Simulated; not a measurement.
Hf₁₈HN₁₂: single-point calculation (part 1 of 2)

The run: single-point calculation of Hf₁₈HN₁₂ (defect cell, 31 atoms in the cell). Method and program: DFT PBE, scalar-relativistic, plane waves, PAW, spin-polarised.

The structure derives from a Materials Project entry. Figures and captions count atoms from 1; the log counts them from 0 in places.

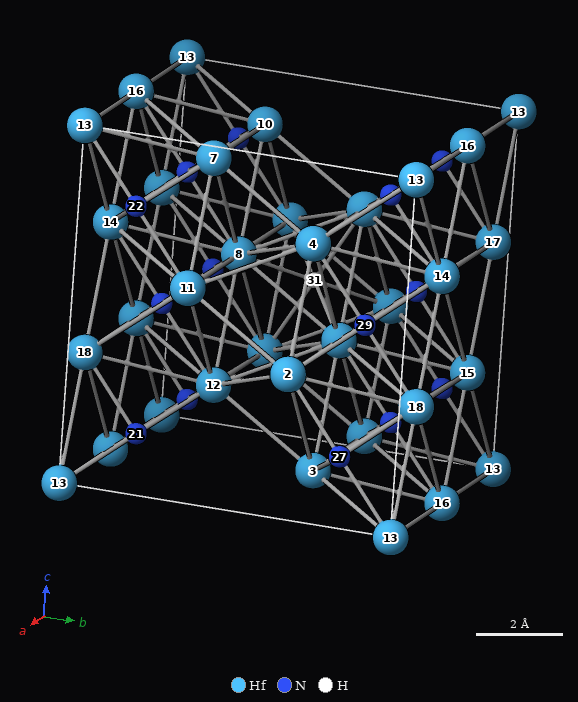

Fig. 1: The structure (ball-and-stick view of the cell of the calculation, seen slightly off an axis; atoms are numbered from 1 in the order of the input). An atom can appear more than once, as a periodic image. Near neighbours in the periodic cell (some may lie outside the picture): Hf has 1 H at 2.24 to 2.25 Å, 12 Hf at 3.10 to 3.22 Å and 3 N at 2.25 to 2.29 Å; Hf has 12 Hf at 3.10 to 3.22 Å and 3 N at 2.26 to 2.29 Å; Hf has 12 Hf at 3.19 to 3.22 Å and 6 N at 2.24 to 2.26 Å; N has 6 Hf at 2.24 to 2.29 Å; H has 6 Hf at 2.24 to 2.25 Å.

### Results in brief

```tsv
quantity	value
outcome	converged
electrons treated	529
free energy	−287651.3617 eV
Fermi energy	22.164 eV
gap on the k-point mesh	none (metallic)
net moment of the cell	0.00 μB
integrated absolute moment	0.00 μB
largest force (length of the vector)	0.028 eV/Å
hardware	4 threads of Arm Neoverse V1, 24 GiB of memory available, shared host
wall time	8.7 min (CPU time 35 min)
peak memory	3.7 GiB
```

### Remarks

Spin–orbit coupling is left out, which matters for Hf. The k-point mesh is coarse for a cell of this size, so the results may not be converged.

### Input
```yaml
crystal:
  lattice:
    - [6.397704, 0.0, 0.0]
    - [-1.599426, -0.923429, -7.754843]
    - [-1.599426, 8.310861, -1.0e-06]
  atoms:
    - { symbol: Hf, position: [0.3532668529, 0.6650246048, 0.7424979569] }
    - { symbol: Hf, position: [0.0189182826, 0.6664219427, 0.407676897] }
    - { symbol: Hf, position: [0.6863660361, 0.6645287469, 0.0751863883] }
    - { symbol: Hf, position: [0.8531385219, 0.6655663357, 0.7414480634] }
    - { symbol: Hf, position: [0.5221583768, 0.6665227184, 0.4077758654] }
    - { symbol: Hf, position: [0.1868747506, 0.6648108591, 0.0757774783] }
    - { symbol: Hf, position: [0.8193108943, 0.3409078921, 0.9245929104] }
    - { symbol: Hf, position: [0.487003677, 0.3389545808, 0.5922044324] }
    - { symbol: Hf, position: [0.1525816493, 0.3403903278, 0.2572990535] }
    - { symbol: Hf, position: [0.3188896548, 0.3406397406, 0.9239670628] }
    - { symbol: Hf, position: [0.9839192429, 0.3388598776, 0.5920685485] }
    - { symbol: Hf, position: [0.6527163853, 0.3399807602, 0.2583264611] }
    - { symbol: Hf, position: [0.0025714441, 0.0025176499, -0.0002003136] }
    - { symbol: Hf, position: [0.6698435711, 0.003067762, 0.6664500932] }
    - { symbol: Hf, position: [0.3365153415, 1.0026569792, 0.3333525843] }
    - { symbol: Hf, position: [0.5031557191, 0.0028906452, 3.00318e-05] }
    - { symbol: Hf, position: [0.1694012787, 0.0028527776, 0.6664625351] }
    - { symbol: Hf, position: [0.8360018385, 1.0024133338, 0.3333614177] }
    - { symbol: "N", position: [0.4934771539, 0.1696589432, 0.7978135159] }
    - { symbol: "N", position: [0.1602364993, 0.1698488389, 0.4629027852] }
    - { symbol: "N", position: [0.8265852447, 0.169981856, 0.1298296077] }
    - { symbol: "N", position: [0.994103993, 0.1701909469, 0.7976803132] }
    - { symbol: "N", position: [0.6597116786, 0.1703312827, 0.4620908574] }
    - { symbol: "N", position: [0.3261442118, 0.1695478907, 0.1297879469] }
    - { symbol: "N", position: [0.679205347, 0.8354731197, 0.8699539474] }
    - { symbol: "N", position: [0.3456646071, 0.8356356974, 0.5369056887] }
    - { symbol: "N", position: [0.0124139048, 0.8357677255, 0.202069271] }
    - { symbol: "N", position: [0.1797085597, 0.8359275472, 0.8699900827] }
    - { symbol: "N", position: [0.8461099737, 0.8351289032, 0.5376536544] }
    - { symbol: "N", position: [0.5118210601, 0.8352362346, 0.2021510879] }
    - { symbol: H, position: [0.2535474789, 0.5026600105, 0.5000646227] }
magnetization:
  spin_polarized: true
basis:
  ecutwfc: 420
  fft_grid_basis: typed
kpoints:
  mp_grid: { grid: [2, 2, 2] }
hamiltonian:
  xc: pbe
  pseudopotentials: { kind: paw }
scf:
  occupations: { method: gaussian, width: 0.05 }
  n_extra_bands: 12
output:
  forces: true
  stress: false
  eigenvalues: true
  bader: false
  write_density: false
  volumetric_format: npy
  populations: true
  band_densities:
    - { e_range: [-0.25, 0.25] }
    - { e_range: [-1.2, 0.0] }
    - { e_range: [0.0, 1.2] }
  dos:
    e_range: [-30, 8]
    de: 0.02
    method: { smearing: { sigma: 0.03, scheme: gaussian } }
    projected: { site_lists: { H: [H], Hf: [Hf], "N": ["N"] } }
checkpoint:
  read: start.run
  write: ck
  compress: false
  write_wavefunctions: false
  write_every: 100000
```

Command:
```bash
dft run input.yaml --threads 4 --pin off --max-ram 10240MiB --backend cpu --events-out ev --progress --plain --runs-dir out
```

### What the program printed
```
Warning: checkpoint.read: spin seed differs: saved 38f718f7ad8c…, current 03e22386e2d8…; the loaded state replaces the seed-built initial guess (but the starting_ns of a DFT+U solve that opens without the state's occupation matrices), so the run may converge into the producing seed's basin, or, where the symmetry group that follows from this deck's starting moments and starting_ns does not hold the saved magnetisation, lose that magnetisation at its first build. Where atoms have moved since the state was saved, this difference can also decide whether moments are moved with them. A self-consistent run of this deck without the state starts from its starting moments and, under a DFT+U term, its starting_ns
scf.n_extra_bands = 12 over 265 filled bands (N_el = 529.0): the run solves 277 bands
Engine: dft, aarch64-unknown-linux-gnu
Pseudopotentials: kind: paw
Pseudopotential: Hf, paw, valence charge 26, recommended cutoff 420 eV (normal), Hf.paw
Pseudopotential: N, paw, valence charge 5, recommended cutoff 420 eV (normal), N.paw
Pseudopotential: H, paw, valence charge 1, recommended cutoff 420 eV (normal), H.paw
Functional definition: PBE
  parameter kappa = 0.804
  parameter beta = 0.06672455060314922
  exchange = pbe_x(kappa = kappa, mu = beta*pi^2/3)
  correlation = pbe_c(beta = beta)
Crystal: 31 atoms, lattice volume = 412.328 Å³
Basis set: ecut = 420 eV, 8073 PW (Γ), exchange–correlation on 90×108×120 points (8 copies of the dense FFT grid, shifted against one another)
Bands: 277, of which v1, the nominal top of the filled ones, is band 265 counted from 1 (264 counted from 0)
Symmetry: 1 space group operations
Space group: P1 (ITA 1), of the structure as read, at distance tolerance 7.4e-5 Å
k-points: 8
Non-local potential: Hf, projectors of the file, l = 0: 3, l = 1: 2, l = 2: 2, l = 3: 3
Non-local potential: N, projectors of the file, l = 0: 2, l = 1: 2, l = 2: 1
Non-local potential: H, projectors of the file, l = 0: 2, l = 1: 1
PAW form: soft (Blöchl's): semilocal exchange-correlation on the pseudo side does not see the compensation charge
PAW one-centre angular grid: Hf, 590 points (default); XC on 64 Gauss nodes
PAW one-centre angular grid: N, 110 points (default); XC on 64 Gauss nodes
PAW one-centre angular grid: H, 110 points (default); XC on 64 Gauss nodes
Initial density: read from a saved state, or passed on in memory by an earlier SCF of this step, an earlier step, the calling program or the single point that the run made first
Stability of the state it starts from, as read at its close in the collinear treatment: not read negative (Ritz values of 1 − χ₀K, real part plus size of imaginary part, from 1.2 to 1.2, by its mixing steps under no symmetry); its run was given moments
Initial wavefunctions: pseudopotential atomic-orbital guess
Functional: x = pbe(κ = 0.804, μ = 0.2195149727645171), c = pbe(β = 0.06672455060314922)
iter 1 solved again at ethr=3.92e-8 eV; its pass at ethr=3.10e-3 eV (dr2=2.07e-4 eV) is discarded
SCF iter   1: F=—  HF=-287651.361595 eV  |F-HF|=—  |Δ(HF+E_count)|=         —  Δρ=1.36e-6 (↑1.32e-6 ↓1.36e-6)  dr2=6.41e-8  dr2_m=2.77e-11  M=0.000 μB ∫|m|=0.000 μB  β_m=0.30  ethr=3.92e-8  ⟨swp⟩=4.4  Hψ=30820  notcnv=0
preconditioner: auto → Kerker (q_TF=auto, 2.844 Å⁻¹)  [metal: Δε(μ)=0.035 eV  Ē_g=15.744 eV  σ=0.050 eV  W_gap=0.38  n_scr=160 (ndim 8)  ℏωp=40.6 eV  f_vac=0.000  D(μ)=8.56/eV (n_scr^D=50)]
spin=Collinear: Kerker preconditioning applied to the charge; magnetization (m = ρ↑ − ρ↓) channel mixes plain (no charge-response kernel on spin).
SCF iter   2: F=—  HF=-287651.361653 eV  |F-HF|=—  |Δ(HF+E_count)|=   5.86e-5  Δρ=9.19e-7 (↑8.83e-7 ↓9.19e-7)  dr2=2.99e-8  dr2_m=1.89e-11  M=0.000 μB ∫|m|=0.000 μB  β_m=0.40  ethr=1.21e-11  ⟨swp⟩=11.5  Hψ=27549  notcnv=0
SCF iter   3: F=-287651.361653 eV  HF=-287651.361653 eV  |F-HF|=6.46e-9  |Δ(HF+E_count)|=   1.22e-9  Δρ=5.41e-7 (↑5.21e-7 ↓5.41e-7)  dr2=1.04e-8  dr2_m=8.36e-12  M=0.000 μB ∫|m|=0.000 μB  ethr=5.65e-12  ⟨swp⟩=1.8  Hψ=13001  notcnv=0
SCF 1 converged in 3 iterations: F = -287651.361653 eV  dr2 = 1.04e-8
  greatest PAW one-centre occupation: 0.998 electrons in one spin orbital (limit 2), on the Hf atom at site 9 (counted from 0), in its partial waves of l = 0
NSCF: frozen V_eff on 8 k-points
SCF converged after 3 iterations
Magnetization: 0.0000 μB (264.5000 up, 264.5000 down)
Absolute magnetization: 0.0000 μB (∫|ρ↑−ρ↓|, with the PAW one-centre terms)
Spin contamination: 0.0000 ħ² per cell (⟨S²⟩ above its minimum at these occupations)
Per-site moments (μB) at R_I (Å): [(8.497236890638342e-7, 0.9281979716847624), (-2.3928898248557377e-8, 0.9284851080381217), (-1.0786389180779365e-7, 0.9311043007861725), (-1.2569070960103702e-7, 0.9310507191183875), (4.77713887833155e-7, 0.9252257993853299), (-2.798236109380524e-7, 0.9302664360929638), (2.9714754834938223e-7, 0.9314919418752553), (-2.0397568577293806e-8, 0.9258980827048712), (-8.011369733443418e-8, 0.9289945612879484), (5.422558393546834e-8, 0.9303032595149208), (-3.3724955940009217e-7, 0.9265211125005639), (-1.5231483418539577e-7, 0.931115181706995), (-5.627930845916633e-8, 0.9260123879162901), (1.0817781125737837e-8, 0.9308990163208161), (-7.056643356435768e-8, 0.9286087659980508), (-1.7727371861729e-8, 0.925902284595115), (6.326418855118137e-9, 0.9289123743764098), (-4.590676124278374e-8, 0.9310045243062237), (1.0041126437528696e-7, 0.925902284595115), (3.0004406800945963e-7, 0.9301566157482593), (1.9345097442015718e-7, 0.9293226363938825), (1.0703506032286385e-7, 0.9275804008574062), (1.3553608348446313e-7, 0.9286087659980508), (1.2854527162526005e-7, 0.9296935453071163), (-1.59120068512667e-7, 0.9291908020093553), (-2.0308968406147362e-7, 0.9301921653890651), (1.7326895348835436e-7, 0.9260123879162901), (-9.046656103588923e-8, 0.9294261064906295), (-3.776154646738136e-9, 0.9289123743764098), (-6.2548084438854525e-9, 0.9275442361367174), (-9.303915081272963e-8, 0.9252257993853299)]
Free energy (F): -287651.361653 eV
Harris-Foulkes:  -287651.361653 eV  (|F-HF|=6.46e-9)
Internal energy: -287651.350956 eV  (E = F + TS)
E sigma→0 (E₀):  -287651.356304 eV
Entropy (-TS):   -0.010698 eV (-0.345 meV/atom)
Fermi energy:    22.163523 eV
--- Per-component energies (eV) ---
  E_band       = 2311.300868
  E_kinetic    = 9234.453421
  E_local      = -87768.998327  (includes V_loc(G=0)·N_el)
  E_nonlocal   = -21844.147029
  E_hartree    = 41530.455094
  E_xc         = -6151.494190
  E_vxc        = -5749.532575  (∫ρ·V_xc dr)
  E_paw        = -126226.722400  (= ΣΔE_a)
  E_vpaw       = 25378.616216  (= ΣTr[D̂ρ^β])
  E_aug_tail   = 0.000028  (compensation charges beyond the density's cutoff)
  E_ewald      = -96424.897552
  E_smearing   = -0.010698  (= −TS)
  E_closure    = 0.000000  (closes the sum)
  Σ components = -287651.361653   (vs F -287651.361653, Δ=0.00e0)
--- Forces (eV/Å), atoms counted from 1 ---
  atom   1  Hf    -0.00235568     0.01640997    -0.00093745
  atom   2  Hf    -0.01926294    -0.01838197     0.00140550
  atom   3  Hf     0.01681438     0.01870180    -0.01271330
  atom   4  Hf     0.00328577    -0.01458603     0.01068611
  atom   5  Hf    -0.00684139     0.00334877     0.01089354
  atom   6  Hf    -0.01406616     0.02126696     0.00592308
  atom   7  Hf    -0.00037173    -0.01563973     0.01214407
  atom   8  Hf     0.02240028     0.00816916    -0.01066929
  atom   9  Hf     0.00398410    -0.01864611    -0.00386302
  atom  10  Hf     0.01396065    -0.01085404    -0.00375664
  atom  11  Hf    -0.01520532    -0.00823833    -0.01798252
  atom  12  Hf     0.00280955     0.02009909    -0.00205791
  atom  13  Hf     0.00101526     0.00672579    -0.00647976
  atom  14  Hf     0.00281384     0.00601054     0.00141520
  atom  15  Hf    -0.00163329    -0.00341140    -0.00461424
  atom  16  Hf     0.00707195    -0.00878498     0.00218971
  atom  17  Hf    -0.00145938     0.00308615     0.01364043
  atom  18  Hf     0.00144752    -0.00687451     0.00266553
  atom  19  N      0.00708549    -0.01415843    -0.00900045
  atom  20  N      0.00179411    -0.01117033     0.00565831
  atom  21  N      0.00585372    -0.00637143     0.00053421
  atom  22  N     -0.00872728    -0.01136296    -0.00313444
  atom  23  N      0.00342299     0.00080071    -0.00639847
  atom  24  N     -0.00086577    -0.00511338     0.00193739
  atom  25  N     -0.00549263     0.00793758    -0.00087448
  atom  26  N     -0.00098863     0.00901984    -0.00104209
  atom  27  N     -0.01054281     0.00887452     0.00756251
  atom  28  N     -0.00265591     0.00822783     0.00165205
  atom  29  N      0.00202011     0.00536056     0.00535645
  atom  30  N     -0.00023601     0.01182714     0.00178542
  atom  31  H     -0.00507641    -0.00227166    -0.00192872
  max |Σ_I F_I| component: 3.26e-6 eV/Å
--- Band table (eV; the first three rows and the last of 16) ---
```
